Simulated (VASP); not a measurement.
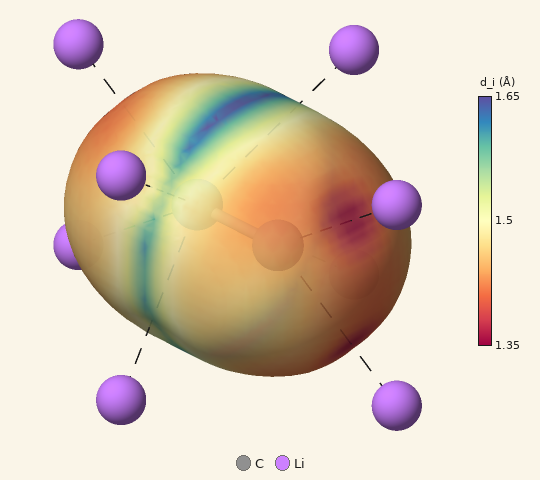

Hirshfeld surface computed for one C₂ unit (covalently bonded non-metal atoms) in LiC (Immm, No. 71), coloured by d_i. Dashed lines lead to the closest neighbours outside.

The surface is where the fragment's share of the procrystal density (the sum of the densities of spherically averaged neutral Hartree-Fock atoms) equals one half. d_i and d_e are the distances from the surface to the nearest nucleus inside and outside.

Origin of the cell: an entry of the Crystallography Open Database, as set up for an electronic-structure calculation.

```cif
data_structure
_symmetry_space_group_name_H-M 'Immm'
_symmetry_Int_Tables_number 71
_cell_length_a 3.6520
_cell_length_b 4.8312
_cell_length_c 5.4344
_cell_angle_alpha 90.000
_cell_angle_beta 90.000
_cell_angle_gamma 90.000
_cell_volume 95.88
loop_
_atom_site_label
_atom_site_type_symbol
_atom_site_symmetry_multiplicity
_atom_site_Wyckoff_symbol
_atom_site_fract_x
_atom_site_fract_y
_atom_site_fract_z
_atom_site_occupancy
C1 C 4 g 0.00000 0.87310 0.00000 1
Li1 Li 4 j 0.00000 0.50000 0.76400 1
```

### What is the shortest distance from the fragment to an atom outside it?

C–Li, 2.21 Å.

### How is the surface shared among contacts (nearest atom inside ··· nearest atom outside)?

C···Li 100 %. The surface faces 8 neighbours with more than 2 % of its area each: 8 Li.

### Give the size and shape of the surface.

It encloses about 21.1 Å³, has an area of about 38 Å² and a globularity of 0.98 (1 for a sphere).

Run time: the PBE single point behind this (4 atoms in its input) took 43 s of wall time on one MPI rank of Intel Xeon 6975P-C (Granite Rapids). The command was `mpirun -np 1 vasp_std > vasp.out`. The host was shared with other jobs.
